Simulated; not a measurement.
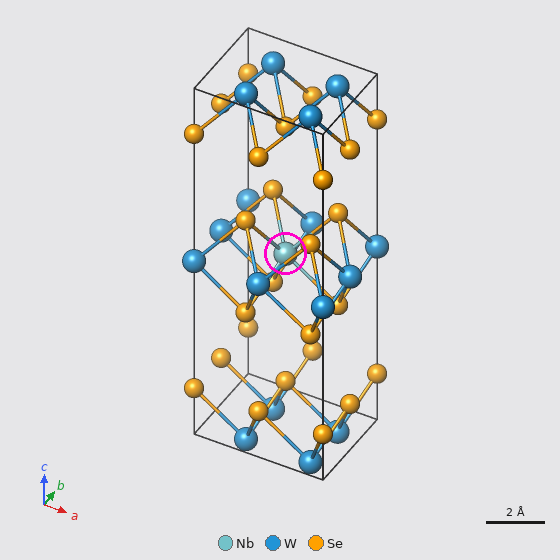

The image is a ball-and-stick drawing of a crystal, viewed from a general direction. The supercell is drawn as a box. The host is WSe$_{2}$, in a cell of 24 sites, and the cell carries a charge of -1. A ring marks the defect's site.

Q: Which defect is modelled here, and what are its neighbours?

A: Niobium on a tungsten site (a substitutional impurity). It is bonded to six Se in a trigonal prismatic arrangement at about 2.6 Å. Some metal-metal contacts may not be counted.

The atoms were relaxed in the host's cell with the program, DFT PBE+D3(BJ), scalar-relativistic, plane waves, PAW.

Run time: the PBE+D3(BJ) relaxation behind this (24 atoms in its input) needed 2.9 min of wall time on 4 threads of Arm Neoverse V2, with a peak memory of 2.5 GiB. The machine was shared, and the program was a development build.
